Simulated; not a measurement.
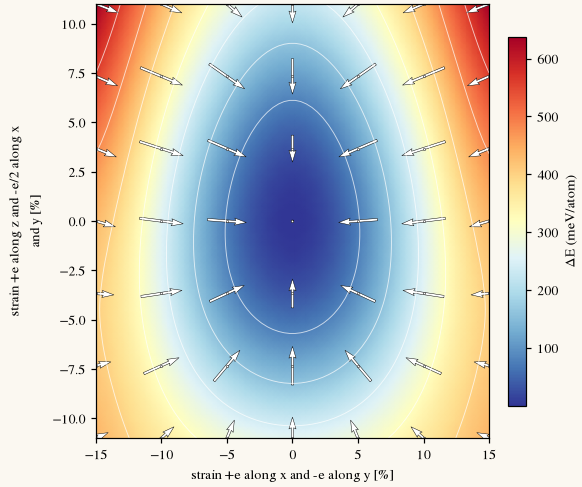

Energy landscape of Mo (Im-3m, No. 229; 1 atom in the cell). The energy is mapped over two homogeneous strains (x, y and z along the cube axes). Coordinates scanned: (1) strain +e along x and -e along y; (2) strain +e along z and -e/2 along x and y. Nothing is relaxed (symmetry fixes all fractional coordinates). The scan uses a 7 × 7 grid; 28 points were computed and 21 follow by symmetry. Points are written as (first, second). All energies are given in meV/atom relative to the lowest grid point. These are results of DFT LDA, scalar-relativistic, plane waves, PAW, not measurements. Settings: cutoff 420 eV, k-mesh 20×20×20, gaussian smearing 0.15 eV, no spin polarisation.

In the figure: a smooth colour map with a few white contour lines, dots at the grid points, arrows along the force (downhill), their lengths compressed. Between grid points the surface is interpolated. 

### Describe this landscape.

The lowest grid point is at (0 %, 0.0 %). It is the only kind of minimum in the scanned range. The highest grid point, (−15 %, 11.0 %), lies 638 meV/atom above the lowest. Round the minimum the two coordinates are nearly uncoupled.

The values on the grid:

| second ↓, first → | −15 | −10 | −5 | 0 | 5 | 10 | 15 |
| --- | --- | --- | --- | --- | --- | --- | --- |
| 11.0 | 638 | 436 | 285 | 223 | 285 | 436 | 638 |
| 7.3 | 556 | 365 | 192 | 111 | 192 | 365 | 556 |
| 3.7 | 484 | 301 | 114 | 30 | 114 | 301 | 484 |
| 0.0 | 431 | 261 | 77 | 0 | 77 | 261 | 431 |
| −3.7 | 405 | 261 | 98 | 33 | 98 | 261 | 405 |
| −7.3 | 412 | 302 | 180 | 129 | 180 | 302 | 412 |
| −11.0 | 437 | 361 | 292 | 264 | 292 | 361 | 437 |

The input of one point:

```yaml
crystal:
  lattice:
    - [-1.5556839023, 1.5556839023, 1.5556839023]
    - [1.5556839023, -1.5556839023, 1.5556839023]
    - [1.5556839023, 1.5556839023, -1.5556839023]
  atoms:
    - { symbol: Mo, position: [0.0, 0.0, 0.0] }
basis:
  ecutwfc: 420
kpoints:
  mp_grid: { grid: [20, 20, 20] }
hamiltonian:
  xc: lda
  pseudopotentials: { kind: paw, paw: { folder: soft_1 } }
scf:
  occupations: { method: gaussian, width: 0.15 }
output:
  forces: true
  stress: true
  eigenvalues: true
  write_density: true
  write_potential: true
  elf: true
  volumetric_format: npy
```

Each point was launched as `dft run input.yaml --threads 1 --pin off --max-ram 2048MiB --backend cpu --events-out ev --progress --plain --runs-dir out`. Time for the 28 points that were run: 8.6 min on 1 thread of Arm Neoverse N1, on a shared host.
